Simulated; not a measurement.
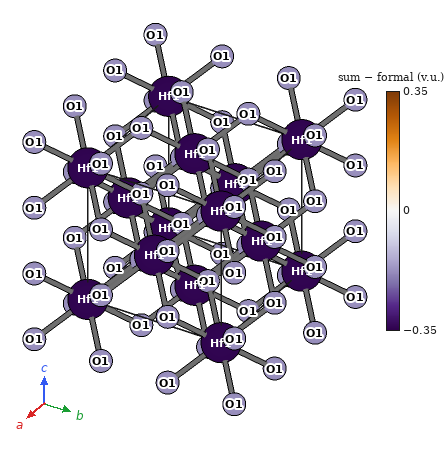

Atoms of HfO₂ in space group Fm-3m coloured by their computed bond-valence sum less the size of their formal valence (view from a free direction).

Bond valence s = exp((R0 − d)/b), R0 fitted to published crystal structures with b = 0.37 Å, summed over all anions within 5 Å; R0 in Å: Hf4+–O 1.921.

The cell is taken from a calculation's input that goes back to an entry of the Crystallography Open Database (an earlier step may have relaxed or displaced it).

```
CELL_PARAMETERS angstrom
5.11500 0.00000 0.00000
0.00000 5.11500 0.00000
0.00000 0.00000 5.11500
ATOMIC_POSITIONS crystal
Hf 0.00000 0.00000 0.00000
O 0.25000 0.75000 0.75000
O 0.25000 0.25000 0.75000
Hf 0.00000 0.50000 0.50000
O 0.25000 0.25000 0.25000
O 0.25000 0.75000 0.25000
Hf 0.50000 0.00000 0.50000
O 0.75000 0.75000 0.25000
O 0.75000 0.25000 0.25000
Hf 0.50000 0.50000 0.00000
O 0.75000 0.25000 0.75000
O 0.75000 0.75000 0.75000
```

Site labels: Hf1 at 0.000, 0.000, 0.000; O1 at 0.250, 0.750, 0.750.

Question: Which site departs most from its formal valence?

Answer: Hf1, whose sum is 3.66 against 4: by this sum it is underbonded.

Question: Give the sums of all sites.

Answer:
```json
{"site": "Hf1", "x, y, z": "0.000, 0.000, 0.000", "formal valence": "+4", "bond-valence sum": "3.66", "difference": "-0.34"}
{"site": "O1", "x, y, z": "0.250, 0.750, 0.750", "formal valence": "−2", "bond-valence sum": "1.83", "difference": "-0.17"}
```

Question: Is the structure strained by this measure?

Answer: The global instability index (root mean square of the differences over all atoms) is 0.24 v.u.: above 0.2, which by the usual rule of thumb marks a strained structure, or a parameter that doesn't suit the bond. The cell was not relaxed for this table, and a volume that is off by a few per cent shifts all sums together.

The run behind this (3 atoms in its input) took 16 s on one thread (processor not recorded). The program was a development build.
